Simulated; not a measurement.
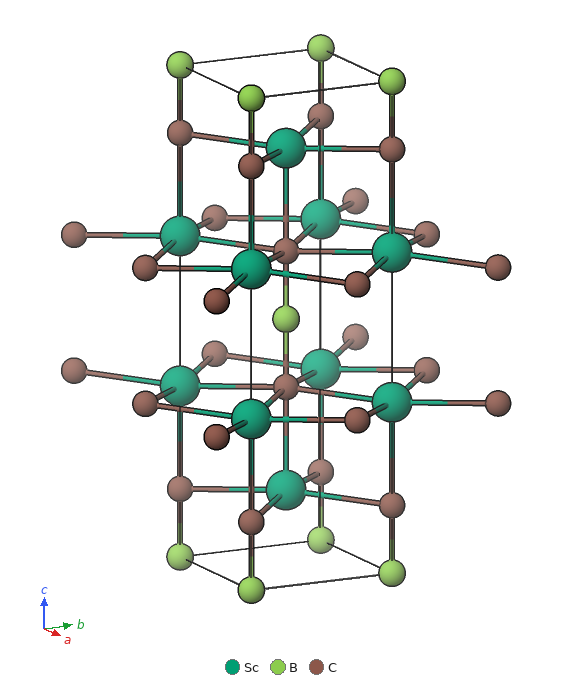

View from a general direction, drawn as a ball-and-stick model. The edges of the conventional unit cell are marked. A few atoms beyond the faces are included.

Sticks mark B–C up to 1.86 Å, C–Sc up to 2.82 Å (cut-off distances).

The composition is Sc2BC2.

Question: Give the coordination environment of Sc.

Answer: Five C in a distorted square pyramidal arrangement.

Question: Which atoms are bonded to C?

Answer: Each C has five Sc and one B in a distorted octahedral arrangement.

Question: Is the bonded network molecular, chain-like, layered or three-dimensional?

Answer: The bonds build a three-dimensional framework.

The structure comes from a structure as deposited in the Crystallography Open Database. Earlier steps of the study, as a rule a relaxation of our own, may have changed the cell and positions, so they can lie some per cent off the listed ones. It went into a calculation with the program.

Timing: a run of the PBEsol single point behind this (5 atoms in its input) took 18 s of wall time on one thread of Arm Neoverse V2, with a peak memory of 0.41 GiB. The host was shared, so the time is rough. The program was a development build.
